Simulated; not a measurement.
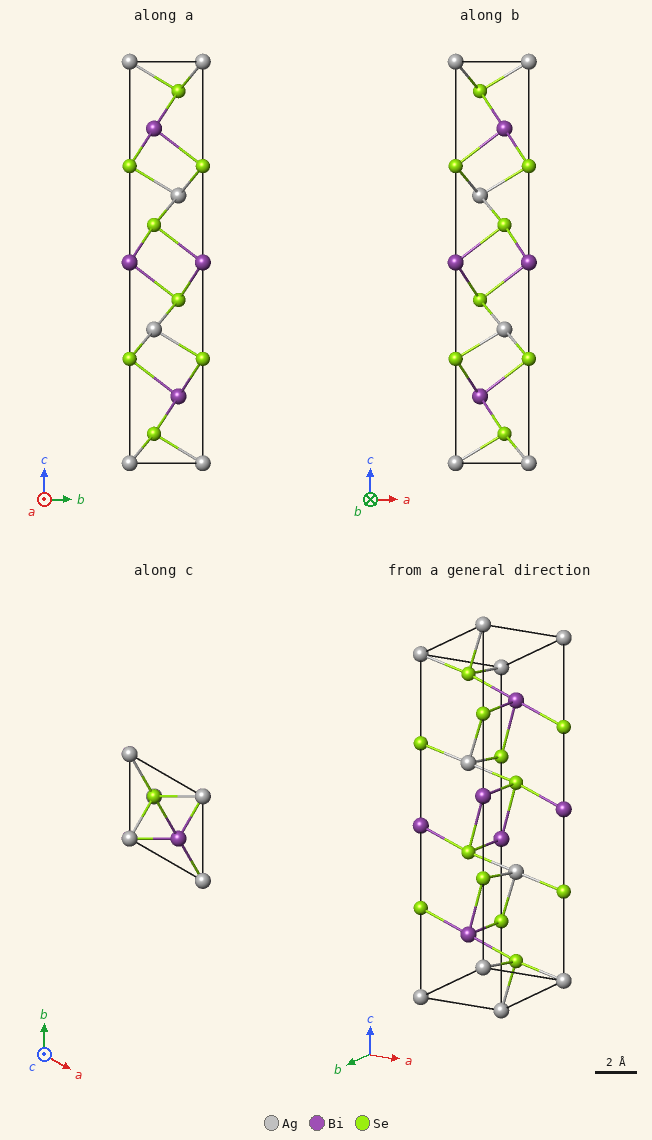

The image is a ball-and-stick drawing of a crystal, viewed along the a axis, along the b axis, along the c axis and from a general direction. The edges of the conventional unit cell are marked.

The cell is given by a = 4.165 Å, b = 4.165 Å, c = 19.793 Å, α = 90.00°, β = 90.00°, γ = 120.00°.

A stick is drawn for Ag–Se up to 3.44 Å, Bi–Se up to 3.48 Å (cut-off distances).

Work out the formula from the picture.

Answer. AgBiSe$_{2}$. The cell holds 3 Ag, 3 Bi, 6 Se, counting shared atoms by their share.

What kind of lattice is this?

Answer. Rhombohedral (trigonal R) lattice; the crystal system is trigonal.

What is the Hermann-Mauguin symbol of the space group?

Answer. R-3m (No. 166), with Ag on 3a, Bi on 3b and Se on 6c.

Which known structure type is this?

Answer. Α-NaFeO₂ type.

Does the bonding give isolated units, chains, sheets or a framework?

Answer. The bonds build a three-dimensional framework.

The cell started as a structure as deposited in the Crystallography Open Database. Earlier steps of the study may have refined or changed the cell and positions. It went into a calculation with the program.

At this level of theory the cell isn't at rest (force components up to 0.8 eV/Å), so its distances can differ from those at equilibrium, the more so the softer the solid.

The r2SCAN single point behind this (4 atoms in its input) took 6.3 s of wall time on 2 threads (processor not recorded). The program was a development build.
